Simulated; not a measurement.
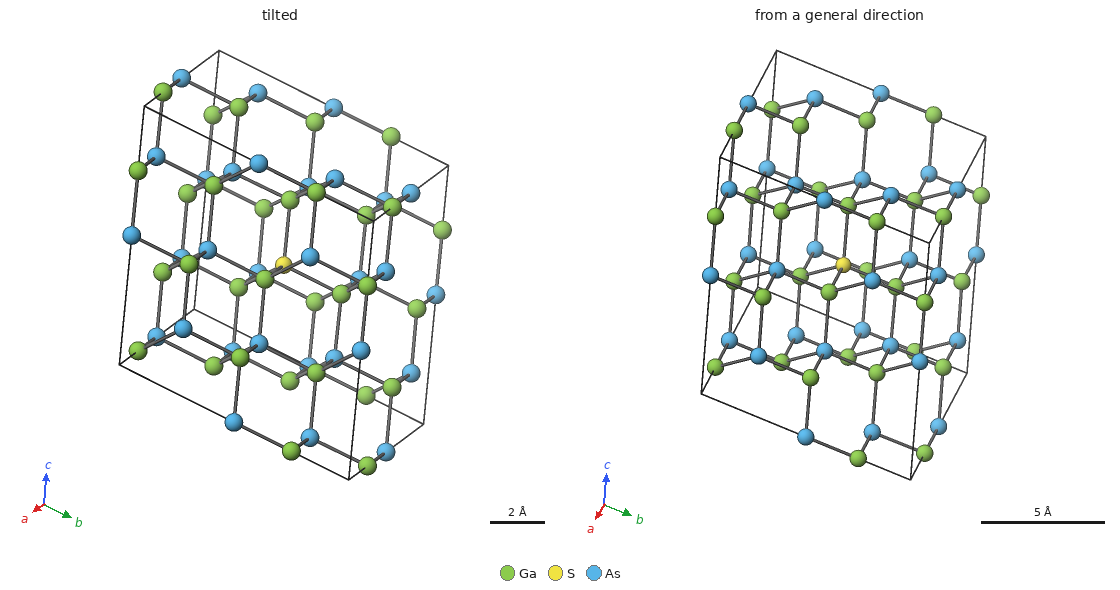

The figure gives a ball-and-stick picture of the atoms, viewed slightly off an axis and from a general direction. Thin lines show the supercell, with boundary atoms drawn in all their periodic places. The host is GaAs, in a cell of 32 sites, and the cell is neutral.

Question: What imperfection does the supercell contain?

Answer: Sulfur on an arsenic site (a substitutional impurity). It is bonded to four Ga in a tetrahedral arrangement at about 2.5 Å.

Computational set-up: DFT PBEsol, scalar-relativistic, plane waves, PAW, plane waves up to 420 eV, k-grid 3×3×3, Gaussian smearing of 0.02 eV, collinear spins.

Question: Is a magnetic moment found?

Answer: No net moment.

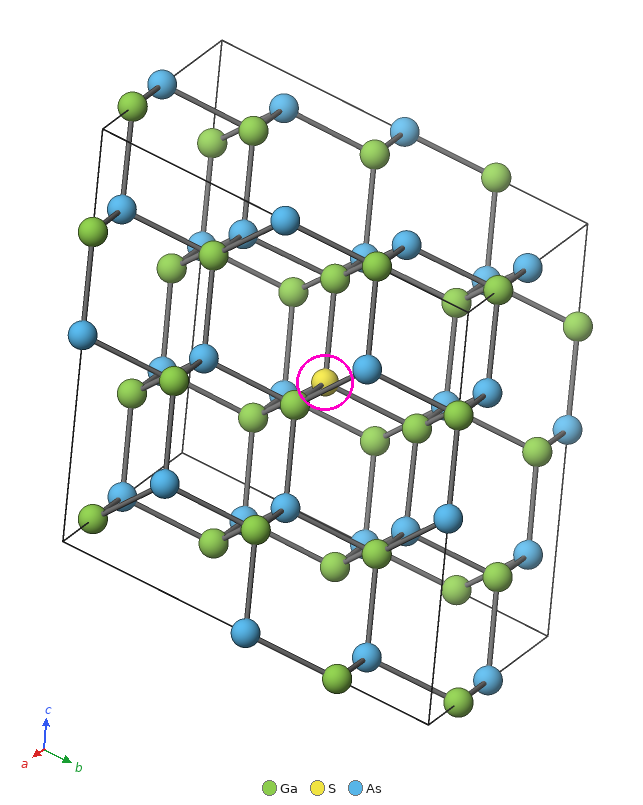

The same cell with a ring at the defect's site.

The atoms were relaxed in the host's cell with DFT PBEsol, scalar-relativistic, plane waves, PAW.

Timing: the PBEsol relaxation behind this (32 atoms in its input) needed 26 min of wall time on 4 threads of Arm Neoverse V2, with a peak memory of 5.9 GiB. The machine was shared with other jobs. The program was a development build.
